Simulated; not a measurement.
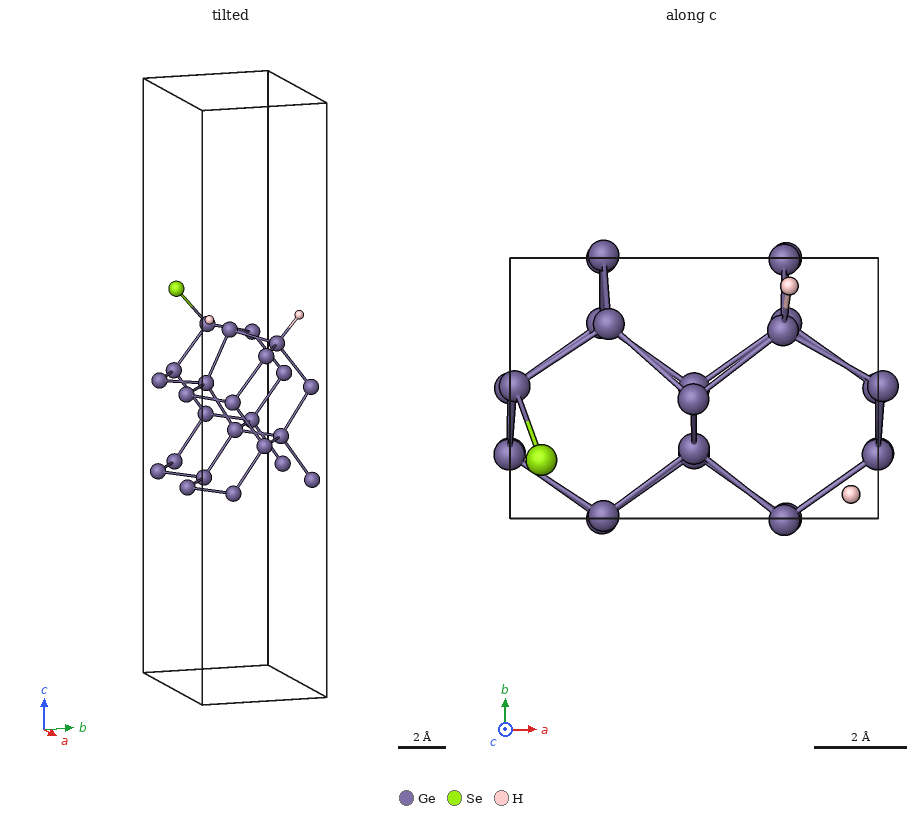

The figure gives a ball-and-stick picture of the atoms, viewed slightly off an axis and along the c axis. Lines trace the edges of the simulation cell.

Caption:

- Chemical formula Ge$_{16}$H$_{2}$Se.
- There are 19 atoms in the cell: 16 Ge, 2 H, 1 Se.

The model was built from a measured structure from the Crystallography Open Database, from which, or from its relaxed cell, a slab was cut and an adsorbate added. The atoms were relaxed in a fixed cell with the program, DFT PBE+D3(BJ), scalar-relativistic, plane waves, PAW, but for eight held in place.

The PBE+D3(BJ) relaxation behind this (19 atoms in its input) took 40 min (wall time) on 4 threads of Arm Neoverse V2, with a peak memory of 3.8 GiB. The host was shared, and the program was a development build.
